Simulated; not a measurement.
The structure in question:

```cif
data_structure
_symmetry_space_group_name_H-M 'P 63 m c'
_symmetry_Int_Tables_number 186
_cell_length_a 3.3212
_cell_length_b 3.3212
_cell_length_c 5.2501
_cell_angle_alpha 90.000
_cell_angle_beta 90.000
_cell_angle_gamma 120.000
_cell_volume 50.15
loop_
_atom_site_label
_atom_site_type_symbol
_atom_site_symmetry_multiplicity
_atom_site_Wyckoff_symbol
_atom_site_fract_x
_atom_site_fract_y
_atom_site_fract_z
_atom_site_occupancy
Si1 Si 2 b 0.33333 0.66667 0.00460 1
C1 C 2 b 0.33333 0.66667 0.38040 1
```

**Before looking at a picture, describe the arrangement of atoms.**

The formula is SiC. Space group: P6_3mc (No. 186). Lattice: primitive hexagonal. Prototype: wurtzite. In the cell are 2 Si, 2 C, which makes 2 formula units. Each Si is bonded to four C in a tetrahedral arrangement at 1.97 to 2.03 Å. C is surrounded by four Si in a tetrahedral arrangement at 1.97 to 2.03 Å. The bonds build a three-dimensional framework.

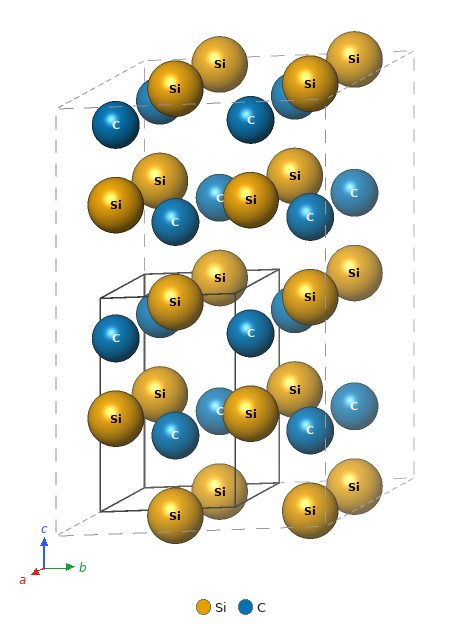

View slightly off an axis, drawn as a spheres-only model. The structure is repeated 2×2×2 times; solid lines mark one conventional unit cell. Colours: silicon orange, carbon blue.

Provenance: a structure as deposited in the Crystallography Open Database. The cell was then strained or its atoms displaced on purpose. It was run through an electronic-structure code as a DFT input.

At this level of theory the run's own cell isn't at rest (stretched, at -30 GPa), so its distances can differ from those at equilibrium, the more so the softer the solid.

The r2SCAN single point behind this (4 atoms in its input) needed 4.8 s of wall time on 2 threads of virtual AMD Turin (Zen 5), with a peak memory of 0.52 GiB. Launch command: `dft run input.yaml --threads 2 --pin off --max-ram 5120MiB --backend cpu --events-out ev --progress --plain --runs-dir out`. The host was shared, and the program was a development build.
